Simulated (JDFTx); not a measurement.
# Geometry relaxation, with input and output: BaC2 (part 1 of 4)

- system: BaC2 (I4/mmm, 3 atoms in the cell)
- method: Kohn-Sham DFT of a periodic cell, PBEsol, PseudoDojo-SR-PBEsol-0.4.1-standard, no spin polarisation (JDFTx 1.7.0 (patched build))

The structure derives from a Materials Project entry.

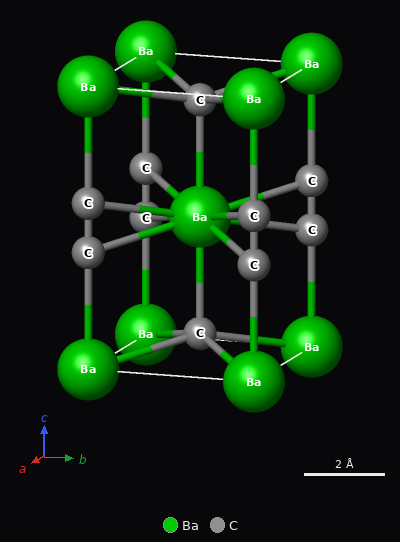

*The starting structure (ball-and-stick view of the cell 2 times as large as that of the calculation, set on its symmetry axes, seen slightly off an axis). An atom can appear more than once, as a periodic image.*

Near neighbours in the periodic cell (some may lie outside the picture): Ba has 10 C at 3.00 to 3.18 Å; C has 5 Ba at 3.00 to 3.18 Å and 1 C at 1.26 Å.

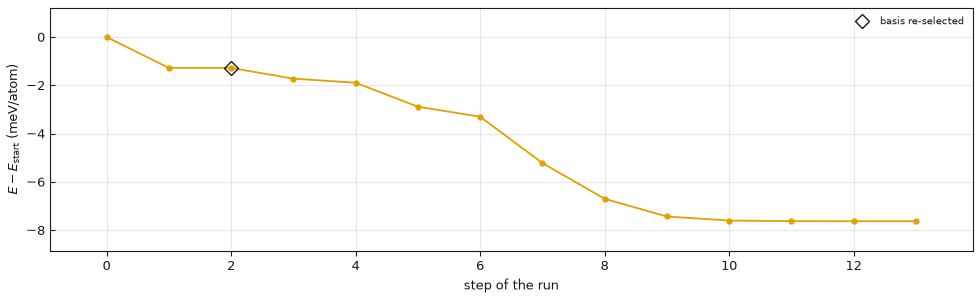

*Progress of the relaxation, step by step (steps are counted from 0).*

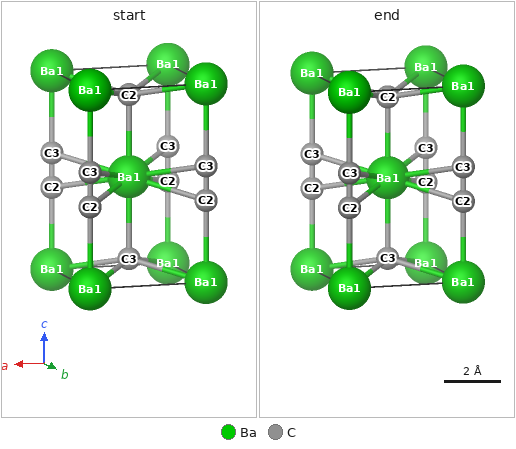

*Before (left) and after (right) the relaxation, at one scale (ball-and-stick view of the cell 2 times as large as that of the calculation, set on its symmetry axes, seen at an oblique angle).*

The largest moves relative to the cell, 0.008 Å, are those of C2 and C3. Ba stays in place. Cell: a = b 4.407 → 4.326 Å (−1.8 %), c 7.269 → 7.176 Å (−1.3 %). Volume −4.9 %. Distances before and after: Ba1–C2 3.180 → 3.124 Å. The space group stays I4/mmm (No. 139). After 12 geometry steps the energy has fallen by 7.6 meV per atom. The largest force component goes from 0.083 to 0.082 eV/Å. (Atoms are counted from 1 in the order of the input.)

These pictures come from the run below.

Input file:
```
lattice \
   -4.1640511999     4.1640511999     4.1640511999 \
    4.1640511999    -4.1640511999     4.1640511999 \
    6.8681963719     6.8681963719    -6.8681963719
coords-type Lattice
ion Ba     0.0000000000     0.0000000000     0.0000000000 1
ion C      0.4129920000     0.4129920000     0.0000000000 1
ion C      0.5870080000     0.5870080000     0.0000000000 1

ion-species pseudo/Ba.upf
ion-species pseudo/C.upf
elec-cutoff 41 328
elec-ex-corr gga-PBEsol
kpoint-folding 7 7 7
elec-smearing Fermi 0.0018374661
elec-n-bands 15
electronic-SCF nIterations 100 energyDiffThreshold 1e-09
electronic-minimize nIterations 30 energyDiffThreshold 1e-7
forces-output-coords Cartesian
lattice-minimize nIterations 40 energyDiffThreshold 1e-6

dump-name run.$VAR
dump End Ecomponents EigStats BandEigs Kpoints Forces Stress ElecDensity Dtot KEdensity
```

Run as:
```bash
jdftx -c 2 -i BaC2.in -o BaC2.out
```

What the program printed:
```
*************** JDFTx 1.7.0 (patched build) ***************

Input parsed successfully to the following command list (including defaults):
[... the input with its defaults ...]

---------- Setting up symmetries ----------

Non-trivial transmission matrix:
[   1   0   0  ]
[   0   1   0  ]
[   1   1   1  ]
with reduced lattice vectors:
[      0.000000      8.328102      4.164051  ]
[      8.328102      0.000000      4.164051  ]
[      0.000000      0.000000     -6.868196  ]

Found 16 point-group symmetries of the bravais lattice
Found 16 space-group symmetries with basis
Applied RMS atom displacement 0 bohrs to make symmetries exact.

---------- Initializing the Grid ----------
R =
[     -4.16405      4.16405      4.16405  ]
[      4.16405     -4.16405      4.16405  ]
[       6.8682       6.8682      -6.8682  ]
unit cell volume = 476.359
G =
[ 9.41214e-18   0.754456   0.457412  ]
[   0.754456 9.41214e-18   0.457412  ]
[   0.754456   0.754456 1.02568e-17  ]
Minimum fftbox size, Smin = [  76  76  76  ]
Chosen fftbox size, S = [  80  80  80  ]

---------- Initializing tighter grid for wavefunction operations ----------
R =
[     -4.16405      4.16405      4.16405  ]
[      4.16405     -4.16405      4.16405  ]
[       6.8682       6.8682      -6.8682  ]
unit cell volume = 476.359
G =
[ 9.41214e-18   0.754456   0.457412  ]
[   0.754456 9.41214e-18   0.457412  ]
[   0.754456   0.754456 1.02568e-17  ]
Minimum fftbox size, Smin = [  56  56  56  ]
Chosen fftbox size, S = [  56  56  56  ]

---------- Exchange Correlation functional ----------
Initalized PBEsol GGA exchange.
Initalized PBEsol GGA correlation.

---------- Setting up pseudopotentials ----------
Width of ionic core gaussian charges (only for fluid interactions / plotting) set to 0

Reading pseudopotential file 'pseudo/Ba.upf':
  'Ba' pseudopotential, 'PBESOL' functional
  Generated using ONCVPSP code by D. R. Hamann
  10 valence electrons, 3 orbitals, 6 projectors, 1001 radial grid points, with lMax = 2
    5S    l: 0   occupation:  2.0   eigenvalue: -1.238581
    5P    l: 1   occupation:  6.0   eigenvalue: -0.688736
    6S    l: 0   occupation:  2.0   eigenvalue: -0.119319
  Core radius for overlap checks: 2.08 bohrs.

Reading pseudopotential file 'pseudo/C.upf':
  'C' pseudopotential, 'PBESOL' functional
  Generated using ONCVPSP code by D. R. Hamann
  4 valence electrons, 2 orbitals, 4 projectors, 1001 radial grid points, with lMax = 1
    2S    l: 0   occupation:  2.0   eigenvalue: -0.501565
    2P    l: 1   occupation:  2.0   eigenvalue: -0.192331
  Core radius for overlap checks: 1.21 bohrs.

Initialized 2 species with 3 total atoms.

Folded 1 k-points by 7x7x7 to 343 k-points.

---------- Setting up k-points, bands, fillings ----------
Reduced to 40 k-points under symmetry.
Computing the number of bands and number of electrons
Calculating initial fillings.
nElectrons:  18.000000   nBands: 15   nStates: 40

----- Setting up reduced wavefunction bases (one per k-point) -----
average nbasis = 5973.082 , ideal nbasis = 5973.166

---------- Setting up ewald sum ----------
Optimum gaussian width for ewald sums = 2.583296 bohr.
Real space sum over 1573 unit cells with max indices [  5  5  6  ]
Reciprocal space sum over 3375 terms with max indices [  7  7  7  ]

---------- Allocating electronic variables ----------
Initializing wave functions:  linear combination of atomic orbitals
Note: number of bands (15) exceeds available atomic orbitals (13)
Ba pseudo-atom occupations:   s ( 2 2 )  p ( 6 )
C pseudo-atom occupations:   s ( 2 )  p ( 2 )
	FillingsUpdate:  mu: +0.357911644  nElectrons: 18.000000
LCAOMinimize: Iter:   0  F: -36.9493426101349485  |grad|_K:  3.199e-03  alpha:  1.000e+00
	FillingsUpdate:  mu: +0.296794424  nElectrons: 18.000000
LCAOMinimize: Iter:   1  F: -36.9887792068433043  |grad|_K:  1.832e-04  alpha:  7.494e-01  linmin:  2.244e-01  cgtest: -8.216e-01
LCAOMinimize: 	Bad step direction: g.d > 0.
[... 7 lines of inner loops ...]
LCAOMinimize: Iter:   4  F: -36.9888834696098669  |grad|_K:  1.028e-06  alpha:  9.243e-01  linmin:  5.853e-03  cgtest: -4.026e-02
	FillingsUpdate:  mu: +0.299603833  nElectrons: 18.000000
LCAOMinimize: Iter:   5  F: -36.9888834737130594  |grad|_K:  1.315e-07  alpha:  8.663e-01  linmin:  5.615e-05  cgtest:  2.414e-02
LCAOMinimize: Converged (|Delta F|<1.000000e-06 for 2 iters).

--------- Lattice Minimization ---------

-------- Electronic minimization -----------
Will mix electronic density at each iteration.
	FillingsUpdate:  mu: +0.299603833  nElectrons: 18.000000
	FillingsUpdate:  mu: +0.223061466  nElectrons: 18.000000
SCF: Cycle:  0   F: -37.117359014209363   dF: -1.285e-01   |Residual|: 1.899e-01   |deigs|: 2.051e-01
	FillingsUpdate:  mu: +0.205806020  nElectrons: 18.000000
SCF: Cycle:  1   F: -37.137365306359285   dF: -2.001e-02   |Residual|: 7.789e-02   |deigs|: 2.068e-02
	FillingsUpdate:  mu: +0.198734387  nElectrons: 18.000000
SCF: Cycle:  2   F: -37.140919721353271   dF: -3.554e-03   |Residual|: 1.537e-02   |deigs|: 8.001e-03
	FillingsUpdate:  mu: +0.200113050  nElectrons: 18.000000
SCF: Cycle:  3   F: -37.140995619014191   dF: -7.590e-05   |Residual|: 4.817e-03   |deigs|: 1.927e-03
	FillingsUpdate:  mu: +0.199740138  nElectrons: 18.000000
SCF: Cycle:  4   F: -37.141020922410732   dF: -2.530e-05   |Residual|: 1.760e-03   |deigs|: 1.947e-03
	FillingsUpdate:  mu: +0.199846082  nElectrons: 18.000000
SCF: Cycle:  5   F: -37.141022080822758   dF: -1.158e-06   |Residual|: 6.195e-04   |deigs|: 4.572e-04
	FillingsUpdate:  mu: +0.199986261  nElectrons: 18.000000
SCF: Cycle:  6   F: -37.141022441765770   dF: -3.609e-07   |Residual|: 3.675e-04   |deigs|: 2.899e-04
	FillingsUpdate:  mu: +0.199967528  nElectrons: 18.000000
SCF: Cycle:  7   F: -37.141022571850101   dF: -1.301e-07   |Residual|: 8.776e-05   |deigs|: 4.826e-04
	FillingsUpdate:  mu: +0.199969472  nElectrons: 18.000000
SCF: Cycle:  8   F: -37.141022610030596   dF: -3.818e-08   |Residual|: 6.391e-05   |deigs|: 6.911e-04
	FillingsUpdate:  mu: +0.199974922  nElectrons: 18.000000
SCF: Cycle:  9   F: -37.141022623279333   dF: -1.325e-08   |Residual|: 3.457e-05   |deigs|: 7.909e-04
	FillingsUpdate:  mu: +0.199978933  nElectrons: 18.000000
SCF: Cycle: 10   F: -37.141022628289420   dF: -5.010e-09   |Residual|: 1.332e-05   |deigs|: 2.449e-04
	FillingsUpdate:  mu: +0.199980342  nElectrons: 18.000000
SCF: Cycle: 11   F: -37.141022629516506   dF: -1.227e-09   |Residual|: 4.956e-06   |deigs|: 1.404e-04
	FillingsUpdate:  mu: +0.199979826  nElectrons: 18.000000
SCF: Cycle: 12   F: -37.141022630099357   dF: -5.829e-10   |Residual|: 7.076e-06   |deigs|: 2.240e-04
	FillingsUpdate:  mu: +0.199980244  nElectrons: 18.000000
SCF: Cycle: 13   F: -37.141022630228285   dF: -1.289e-10   |Residual|: 2.588e-06   |deigs|: 1.832e-04
SCF: Converged (|Delta E|<1.000000e-09 for 2 iters).

Setting wave functions to eigenvectors of Hamiltonian
# Lattice vectors:
R =
[     -4.16405      4.16405      4.16405  ]
[      4.16405     -4.16405      4.16405  ]
[       6.8682       6.8682      -6.8682  ]
unit cell volume = 476.359

# Strain tensor in Cartesian coordinates:
[            0            0            0  ]
[            0            0            0  ]
[            0            0            0  ]

# Stress tensor in Cartesian coordinates [Eh/a0^3]:
[  6.81021e-05            0            0  ]
[            0  6.81021e-05            0  ]
[            0            0  6.38532e-05  ]

# Ionic positions in lattice coordinates:
ion Ba   0.000000000000000   0.000000000000000   0.000000000000000 1
ion C   0.412992000000000   0.412992000000000   0.000000000000000 1
ion C   0.587008000000000   0.587008000000000   0.000000000000000 1

# Forces in Cartesian coordinates:
force Ba  -0.000000000000000   0.000000000000000   0.000000000000000 1
force C  -0.000000000000000  -0.000000000000000  -0.001620383053809 1
force C  -0.000000000000000  -0.000000000000000   0.001620383053809 1

# Energy components:
   Eewald =      -29.8593118099630708
       EH =        6.4822536272325291
     Eloc =      -23.3839241458460627
      Enl =        3.0955814268465618
      Exc =      -10.7439574210173543
 Exc_core =        2.9422516562602397
       KE =       14.3260840369757290
-------------------------------------
     Etot =      -37.1410226295114256
       TS =        0.0000000007168562
-------------------------------------
        F =      -37.1410226302282851

LatticeMinimize: Iter:   0  F: -37.141022630228285  |grad|_K:  7.411e-03

#--- Lowdin population analysis ---
# oxidation-state Ba +1.612
# oxidation-state C -0.692 -0.692

-------- Electronic minimization -----------
Will mix electronic density at each iteration.
	FillingsUpdate:  mu: +0.199980244  nElectrons: 18.000000
	FillingsUpdate:  mu: +0.200363344  nElectrons: 18.000000
SCF: Cycle:  0   F: -37.141074716343972   dF: -3.855e-06   |Residual|: 6.071e-04   |deigs|: 1.803e-04
	FillingsUpdate:  mu: +0.200373987  nElectrons: 18.000000
SCF: Cycle:  1   F: -37.141074888717533   dF: -1.724e-07   |Residual|: 2.928e-04   |deigs|: 1.609e-04
	FillingsUpdate:  mu: +0.200380455  nElectrons: 18.000000
SCF: Cycle:  2   F: -37.141074920581254   dF: -3.186e-08   |Residual|: 3.739e-05   |deigs|: 8.338e-05
	FillingsUpdate:  mu: +0.200378100  nElectrons: 18.000000
SCF: Cycle:  3   F: -37.141074924633280   dF: -4.052e-09   |Residual|: 1.699e-05   |deigs|: 6.424e-05
	FillingsUpdate:  mu: +0.200376229  nElectrons: 18.000000
SCF: Cycle:  4   F: -37.141074925597124   dF: -9.638e-10   |Residual|: 4.449e-06   |deigs|: 1.758e-04
	FillingsUpdate:  mu: +0.200376235  nElectrons: 18.000000
SCF: Cycle:  5   F: -37.141074925936032   dF: -3.389e-10   |Residual|: 2.851e-06   |deigs|: 9.742e-05
SCF: Converged (|Delta E|<1.000000e-09 for 2 iters).

Setting wave functions to eigenvectors of Hamiltonian
LatticeMinimize: 	Wolfe criterion not satisfied: alpha: 1  (E-E0)/|gdotd0|: -0.952065  gdotd/gdotd0: 0.903799 (taking cubic step)

-------- Electronic minimization -----------
Will mix electronic density at each iteration.
	FillingsUpdate:  mu: +0.200376235  nElectrons: 18.000000
	FillingsUpdate:  mu: +0.201143174  nElectrons: 18.000000
SCF: Cycle:  0   F: -37.141163444799055   dF: -1.581e-05   |Residual|: 1.253e-03   |deigs|: 1.090e-04
	FillingsUpdate:  mu: +0.201166320  nElectrons: 18.000000
SCF: Cycle:  1   F: -37.141163781055297   dF: -3.363e-07   |Residual|: 5.991e-04   |deigs|: 7.206e-05
	FillingsUpdate:  mu: +0.201179356  nElectrons: 18.000000
SCF: Cycle:  2   F: -37.141163880293107   dF: -9.924e-08   |Residual|: 7.784e-05   |deigs|: 6.310e-05
	FillingsUpdate:  mu: +0.201171198  nElectrons: 18.000000
SCF: Cycle:  3   F: -37.141163889276044   dF: -8.983e-09   |Residual|: 3.695e-05   |deigs|: 3.594e-05
	FillingsUpdate:  mu: +0.201169911  nElectrons: 18.000000
SCF: Cycle:  4   F: -37.141163891543322   dF: -2.267e-09   |Residual|: 8.989e-06   |deigs|: 3.208e-05
	FillingsUpdate:  mu: +0.201169441  nElectrons: 18.000000
SCF: Cycle:  5   F: -37.141163892162659   dF: -6.193e-10   |Residual|: 4.566e-06   |deigs|: 3.939e-05
	FillingsUpdate:  mu: +0.201169290  nElectrons: 18.000000
SCF: Cycle:  6   F: -37.141163892377435   dF: -2.148e-10   |Residual|: 1.832e-06   |deigs|: 1.473e-04
SCF: Converged (|Delta E|<1.000000e-09 for 2 iters).

Setting wave functions to eigenvectors of Hamiltonian
# Lattice vectors:
R =
[     -4.15741      4.15741      4.15741  ]
[      4.15741     -4.15741      4.15741  ]
[      6.85792      6.85792     -6.85792  ]
unit cell volume = 474.131

# Strain tensor in Cartesian coordinates:
[  -0.00159504            0            0  ]
[            0  -0.00159504            0  ]
[            0            0  -0.00149556  ]

# Stress tensor in Cartesian coordinates [Eh/a0^3]:
[  6.23872e-05            0            0  ]
[            0  6.23872e-05            0  ]
[            0            0  7.96146e-05  ]

# Ionic positions in lattice coordinates:
ion Ba   0.000000000000000  -0.000000000000000  -0.000000000000000 1
ion C   0.412637993953028   0.412637993953028  -0.000000000000000 1
ion C   0.587362006046972   0.587362006046972   0.000000000000000 1

# Forces in Cartesian coordinates:
force Ba   0.000000000000000   0.000000000000000   0.000000000000000 1
force C  -0.000000000000000   0.000000000000000   0.003407488684561 1
force C  -0.000000000000000   0.000000000000000  -0.003407488684560 1

# Energy components:
   Eewald =      -29.9289302838707592
       EH =        6.4455170263141399
     Eloc =      -23.2764940381555370
      Enl =        3.0982538984715142
      Exc =      -10.7438915348345283
 Exc_core =        2.9422515932924087
       KE =       14.3221294473049099
-------------------------------------
     Etot =      -37.1411638914778521
       TS =        0.0000000008995857
-------------------------------------
        F =      -37.1411638923774348

LatticeMinimize: Iter:   1  F: -37.141163892377435  |grad|_K:  8.676e-03  alpha:  3.000e+00  linmin: -2.818e-01
LatticeMinimize: 	Bad step direction: g.d > 0.
LatticeMinimize: 	Undoing step.

#--- Lowdin population analysis ---
# oxidation-state Ba +1.613
# oxidation-state C -0.692 -0.692

-------- Electronic minimization -----------
Will mix electronic density at each iteration.
	FillingsUpdate:  mu: +0.201169290  nElectrons: 18.000000
	FillingsUpdate:  mu: +0.201169033  nElectrons: 18.000000
SCF: Cycle:  0   F: -37.141163892413395   dF: -3.590e-11   |Residual|: 3.576e-07   |deigs|: 1.136e-04
	FillingsUpdate:  mu: +0.201169084  nElectrons: 18.000000
SCF: Cycle:  1   F: -37.141163892469798   dF: -5.640e-11   |Residual|: 6.274e-07   |deigs|: 1.200e-04
SCF: Converged (|Delta E|<1.000000e-09 for 2 iters).

Setting wave functions to eigenvectors of Hamiltonian
LatticeMinimize: 	Step failed: resetting history.
# Lattice vectors:
R =
[     -4.15741      4.15741      4.15741  ]
[      4.15741     -4.15741      4.15741  ]
[      6.85792      6.85792     -6.85792  ]
unit cell volume = 474.131

# Strain tensor in Cartesian coordinates:
[  -0.00159504            0            0  ]
[            0  -0.00159504            0  ]
[            0            0  -0.00149556  ]

# Stress tensor in Cartesian coordinates [Eh/a0^3]:
[  6.23836e-05            0            0  ]
[            0  6.23836e-05            0  ]
[            0            0  7.96131e-05  ]

# Ionic positions in lattice coordinates:
ion Ba   0.000000000000000  -0.000000000000000  -0.000000000000000 1
ion C   0.412637993953028   0.412637993953028  -0.000000000000000 1
ion C   0.587362006046972   0.587362006046972   0.000000000000000 1

# Forces in Cartesian coordinates:
force Ba  -0.000000000000000  -0.000000000000000   0.000000000000000 1
force C  -0.000000000000000  -0.000000000000000   0.003404957375405 1
force C  -0.000000000000000  -0.000000000000000  -0.003404957375405 1

# Energy components:
   Eewald =      -29.9289302838707592
       EH =        6.4455175174595816
     Eloc =      -23.2764935871252767
      Enl =        3.0982556293266814
      Exc =      -10.7438916655486842
 Exc_core =        2.9422515932924087
       KE =       14.3221269048957627
-------------------------------------
     Etot =      -37.1411638915702795
       TS =        0.0000000008995188
-------------------------------------
        F =      -37.1411638924697982

LatticeMinimize: Iter:   2  F: -37.141163892469798  |grad|_K:  8.674e-03

#--- Lowdin population analysis ---
# oxidation-state Ba +1.613
# oxidation-state C -0.692 -0.692

-------- Electronic minimization -----------
Will mix electronic density at each iteration.
	FillingsUpdate:  mu: +0.201169084  nElectrons: 18.000000
	FillingsUpdate:  mu: +0.201549832  nElectrons: 18.000000
SCF: Cycle:  0   F: -37.141210348302046   dF: -1.089e-05   |Residual|: 1.305e-03   |deigs|: 1.571e-04
	FillingsUpdate:  mu: +0.201702107  nElectrons: 18.000000
SCF: Cycle:  1   F: -37.141212659941630   dF: -2.312e-06   |Residual|: 4.912e-04   |deigs|: 1.767e-04
	FillingsUpdate:  mu: +0.201757906  nElectrons: 18.000000
SCF: Cycle:  2   F: -37.141212887195650   dF: -2.273e-07   |Residual|: 1.571e-04   |deigs|: 7.926e-05
	FillingsUpdate:  mu: +0.201748740  nElectrons: 18.000000
SCF: Cycle:  3   F: -37.141212905825626   dF: -1.863e-08   |Residual|: 4.150e-05   |deigs|: 4.006e-05
	FillingsUpdate:  mu: +0.201754452  nElectrons: 18.000000
SCF: Cycle:  4   F: -37.141212910328221   dF: -4.503e-09   |Residual|: 1.490e-05   |deigs|: 2.811e-05
	FillingsUpdate:  mu: +0.201754376  nElectrons: 18.000000
SCF: Cycle:  5   F: -37.141212911389147   dF: -1.061e-09   |Residual|: 4.950e-06   |deigs|: 2.690e-05
	FillingsUpdate:  mu: +0.201754179  nElectrons: 18.000000
SCF: Cycle:  6   F: -37.141212911745086   dF: -3.559e-10   |Residual|: 1.840e-06   |deigs|: 1.246e-04
	FillingsUpdate:  mu: +0.201753961  nElectrons: 18.000000
SCF: Cycle:  7   F: -37.141212911850950   dF: -1.059e-10   |Residual|: 9.300e-07   |deigs|: 7.744e-05
SCF: Converged (|Delta E|<1.000000e-09 for 2 iters).
```

The PBEsol cell relaxation behind this (3 atoms in its input) took 22 min of wall time on 2 threads of Arm Neoverse V1. The host was shared, so the time is rough.
